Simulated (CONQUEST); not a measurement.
## Single-point calculation at one volume of an equation of state, with input and output: ZnSe

The run: single-point calculation at one volume of an equation of state of ZnSe (F-43m, 4 atoms in the cell). Method and program: Kohn-Sham DFT of a periodic cell, PBE, PseudoDojo NC PBE, no spin polarisation (CONQUEST 1.3).

The structure derives from an entry of the Crystallography Open Database. It belongs to a series of runs on one base structure; here: volume scaled by 0.94.

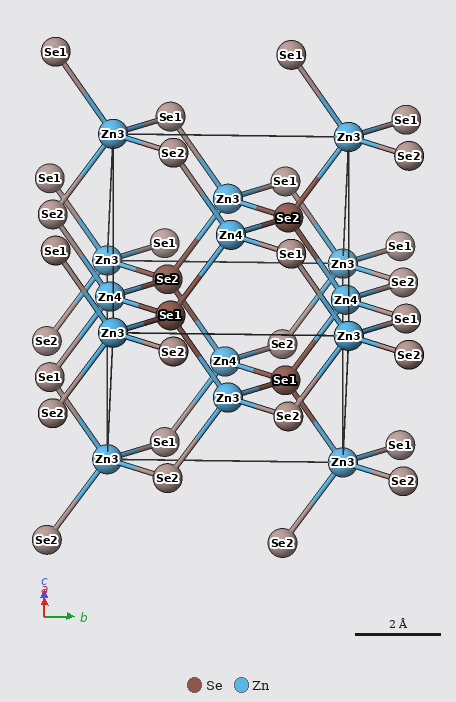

Fig. 1: The structure (ball-and-stick view of the cell 2 times as large as that of the calculation, set on its symmetry axes, seen at an oblique angle; neighbours outside the cell are drawn fainter; atoms are numbered from 1 in the order of the input). Near neighbours in the crystal (not all of them lie inside the picture): Se has 4 Zn at 2.40 Å; Zn has 4 Se at 2.40 Å.

## Input file
```
IO.Title ZnSe
IO.Coordinates coords.dat
IO.FractionalAtomicCoords T
IO.Iprint 2
IO.Iprint_init 1
General.NumberOfSpecies 2
General.PseudopotentialType hamann
AtomMove.TypeOfRun static
AtomMove.FullStress T
Grid.PointsAlongX 40
Grid.PointsAlongY 40
Grid.PointsAlongZ 60
DM.SolutionMethod diagon
Diag.MPMesh T
Diag.GammaCentred T
Diag.MPMeshX 7
Diag.MPMeshY 7
Diag.MPMeshZ 5
Diag.kT 0.00183747
minE.SCTolerance 1e-6
SC.MaxIters 100
IO.AtomChargeOutput T
%block ChemicalSpeciesLabel
1 78.960 Se
2 65.390 Zn
%endblock
```

Run on 1 thread of Intel Xeon (Granite Rapids), 64 GiB of memory available, shared host.

Launch command:
```bash
Conquest
```

## What the program printed
```
Simulation cell dimensions:     7.4187 a0 x     7.4187 a0 x    10.4916 a0

      Atomic coordinates (a0)
         Atom         X         Y         Z  Species
            1    0.0000    3.7093    2.6229        1
            2    3.7093    0.0000    7.8687        1
            3    0.0000    0.0000    0.0000        2
            4    3.7093    3.7093    5.2458        2

         Monkhorst-Pack mesh:   7 x   7 x   5 gamma-centred
        This calculation includes non-local pseudopotentials,
         with a maximum core radius of      6.36632333

    Job title: ZnSe
    Job to be run: static calculation

    Ground state search:
      Support functions represented with PAO basis
      1:1 PAO to SF mapping
      Non-spin-polarised electrons
      Solving for the K matrix using diagonalisation
      Using Fermi-Dirac smearing

    Integration grid size:     40 x   40 x   60

    Integration grid spacing:  0.185 a0 x 0.185 a0 x 0.175 a0

    Number of species:  2
    --------------------------------------------------------
    |   #  mass (au)  Charge (e)  SF Rad (a0)  NSF  Label  |
    --------------------------------------------------------
    |   1     78.960      16.000        6.677   18  Se     |
    |   2     65.390      20.000        6.491   19  Zn     |
    --------------------------------------------------------
          SCF tolerance:                 0.00000100
          SCF iterations:               100

    The functional used will be GGA PBE96

           radial cut-off to be used is taken to be max PAO cut-off radius for this species:    6.366323

           greatest ang. mom. for making density from PAOs:  2

           radial cut-off to be used is taken to be max PAO cut-off radius for this species:    6.252882

           greatest ang. mom. for making density from PAOs:  2
    Minimum blocs/proc is     1500. Maximum blocs/proc is     1500
    set_atom_dens: In set_atomic_density, electrons :      72.000000000000
 matrix_size & matrix_size_padH =           74          74

    Screened ion int: energy:    -544.976207318756 Ha

    new_SC_potl: Starting.  Tolerance:  0.10000E-05

    PulayMixSC: Starting Pulay mixing, A_up =  0.500 A_dn =  0.500
    PulayMixSC: Spin non-polarised calculation.
          Harris-Foulkes Energy            :      -660.620538947957812 Ha
          (TS=0 as O(N) or entropic contribution is negligible)
          DFT Total Energy                 :      -660.560425403904105 Ha
          Total number of electrons        :        72.000000000000696
    PulayMixSC: Pulay iteration     1 residual:              0.14179E-02
          Harris-Foulkes Energy            :      -660.593790688635750 Ha
          (TS=0 as O(N) or entropic contribution is negligible)
          DFT Total Energy                 :      -660.592588919729451 Ha
          Total number of electrons        :        72.000026251440431
    PulayMixSC: Pulay iteration     2 residual:              0.53469E-03
          Harris-Foulkes Energy            :      -660.593171379048613 Ha
          (TS=0 as O(N) or entropic contribution is negligible)
          DFT Total Energy                 :      -660.593090964567295 Ha
          Total number of electrons        :        72.000039145768724
    PulayMixSC: Pulay iteration     3 residual:              0.25635E-03
          Harris-Foulkes Energy            :      -660.593108129887014 Ha
          (TS=0 as O(N) or entropic contribution is negligible)
          DFT Total Energy                 :      -660.593106806397714 Ha
          Total number of electrons        :        72.000054227219167
    PulayMixSC: Pulay iteration     4 residual:              0.15249E-04
          Harris-Foulkes Energy            :      -660.593107115877729 Ha
          (TS=0 as O(N) or entropic contribution is negligible)
          DFT Total Energy                 :      -660.593107018657633 Ha
          Total number of electrons        :        72.000054407716362
    PulayMixSC: Pulay iteration     5 residual:              0.58484E-05
          Harris-Foulkes Energy            :      -660.593107034323680 Ha
          (TS=0 as O(N) or entropic contribution is negligible)
          DFT Total Energy                 :      -660.593107032867920 Ha
          Total number of electrons        :        72.000054632134535
    PulayMixSC: Pulay iteration     6 residual:              0.28851E-06
    PulayMixSC: Reached SCF tolerance of  0.28851E-06 after      6 iterations
      | Number of electrons      =        72.000055
      |* band energy as 2Tr[K.H] =      -109.217650213357373 Ha
      |  screened ion-ion energy =      -544.976207318756224 Ha
      |  Ha correction           =         2.284740200412359 Ha
      |  XC correction           =        -8.683996384169376 Ha
      |* Harris-Foulkes energy   =      -660.593107034323680 Ha
      |* DFT total energy        =      -660.593107032867920 Ha
      |  estimated accuracy      =        -0.000000001455760 Ha

    force: Forces on atoms (Ha/a0)
    force:  Atom   X              Y              Z
    force:     1  -0.0000000000  -0.0000000000  -0.0000000000
    force:     2  -0.0000000000  -0.0000000000  -0.0000000000
    force:     3  -0.0000000000  -0.0000000000   0.0000000000
    force:     4  -0.0000000000  -0.0000000000   0.0000000000

    force: Maximum force :        0.00000000(Ha/a0) on atom         3 in z direction
    force: Force Residual:        0.00000000 Ha/a0
    force: Total stress:         -9.44593938     0.00000000     0.00000000 GPa
                             0.00000000    -9.44593938     0.00000000
                             0.00000000     0.00000000    -9.07479157
    force: Average pressure:      9.32222344 GPa

    force: Finished force
    get_E_and_F: Change in energy during last step of electronic optimisation:  0.81554E-07

    BIBLIOGRAPHY: Please consider citing the following references in the conquest.bib file

    CONQUEST:         Bowler2002pt, Miyazaki2004, Nakata2020
    Basis:            Bowler2019
    DM:               Bowler:2006xr
    Pseudopotentials: Hamann2013, Bowler2019
    XC functional:    Perdew1996
```

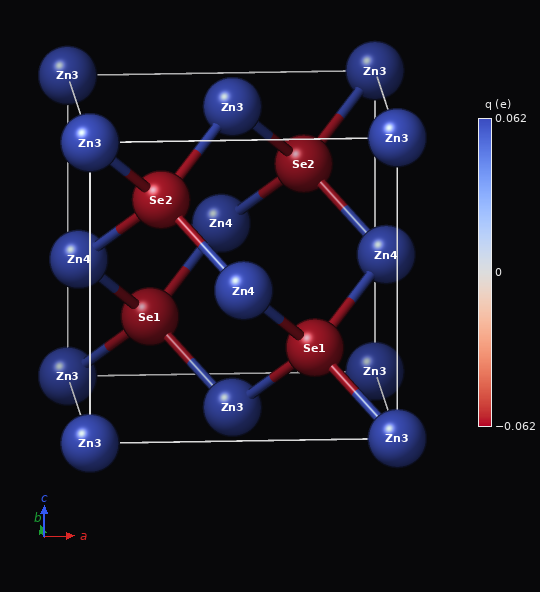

Fig. 2: Mulliken charges, as the colour of each atom (ball-and-stick view of the cell 2 times as large as that of the calculation, set on its symmetry axes, seen at an oblique angle; atoms are numbered from 1 in the order of the input). By element: Se −0.06 and Zn +0.06 e.

## Key numbers

| quantity | value |
| --- | --- |
| outcome | converged |
| space group (tolerance 0.01 Å) | F-43m (216) |
| electrons treated | 72 |
| free energy | −17975.6542 eV |
| Fermi energy | −3.941 eV |
| gap on the k-point mesh | 1.81 eV |
| pressure | 9.32 GPa |
| largest force (length of the vector) | under 0.001 eV/Å |
| wall time | 51 s |
| peak memory | 0.61 GiB |

## Notes

The cell is under a pressure of 9.3 GPa at this level, so it is not at its volume of zero pressure.
